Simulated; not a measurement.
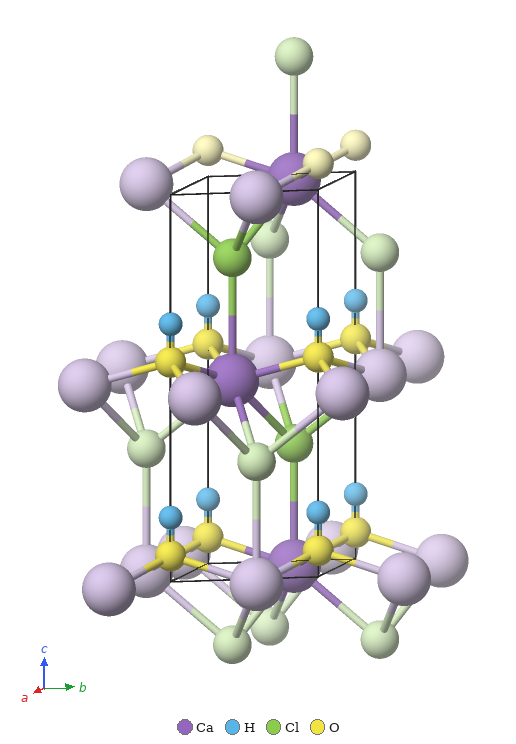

Structure drawing (ball-and-stick), viewed slightly off an axis. The lines enclose the conventional unit cell; boundary atoms appear with their images. Periodic images bonded to atoms of the box are shown as well, in fainter colours.

CaHClO, space group P6_3mc (No. 186), a = 3.864 Å, b = 3.864 Å, c = 9.818 Å, α = 90.00°, β = 90.00°, γ = 120.00°. Starting structure: a structure listed in the Materials Project. Earlier steps of the study, as a rule a relaxation of our own, may have changed the cell and positions, so they can lie some per cent off the listed ones. A calculation with the program used it as input.

This one geometry was computed with an electronic-structure code (DFT, plane waves, PAW) at four levels of theory: r2SCAN, PBE, PBE0 and HSE06. It was relaxed beforehand with r2SCAN.

Question: Which level gives the highest pressure at this volume, and what does that say about its equilibrium volume?

Answer: Highest: PBE (1.7 GPa), which points to the largest equilibrium volume. Lowest, with the smallest volume: r2SCAN (0.0 GPa), PBE0 (0.4 GPa) and HSE06 (0.5 GPa). Levels within 0.5 GPa of each other can't be told apart.

Question: How does the band gap change with the level of theory?

Answer: PBE: a gap of 5.45 eV, direct; r2SCAN: a gap of 6.12 eV, direct; HSE06: a gap of 6.89 eV, direct; PBE0: a gap of 7.62 eV, direct.

Question: Collect the results in a table.

Answer:
| level | cutoff (eV) | k-mesh of the run's cell | gap (eV) | pressure (GPa) |
| --- | --- | --- | --- | --- |
| r2SCAN | 500 | 12×12×4 | 6.12 | 0.0 |
| PBE | 420 | 12×12×4 | 5.45 | 1.7 |
| PBE0 | 420 | 6×6×2 | 7.62 | 0.4 |
| HSE06 | 420 | 6×6×2 | 6.89 | 0.5 |

Gaps are taken on the k-mesh or band path of each run.

Wall time of the runs with 8 atoms in the input: PBE band structure, 11 s; r2SCAN single point, 14 s; HSE06 single point, 87 s; PBE0 single point, 90 s. They ran on 4 threads of Intel Xeon Platinum 8375C (Ice Lake). Launch command: `dft run input.yaml --threads 4 --pin off --max-ram 5529MiB --backend cpu --events-out ev --progress --plain --runs-dir out`. This isn't a like-for-like benchmark. The hosts were shared, and the program was a development build.
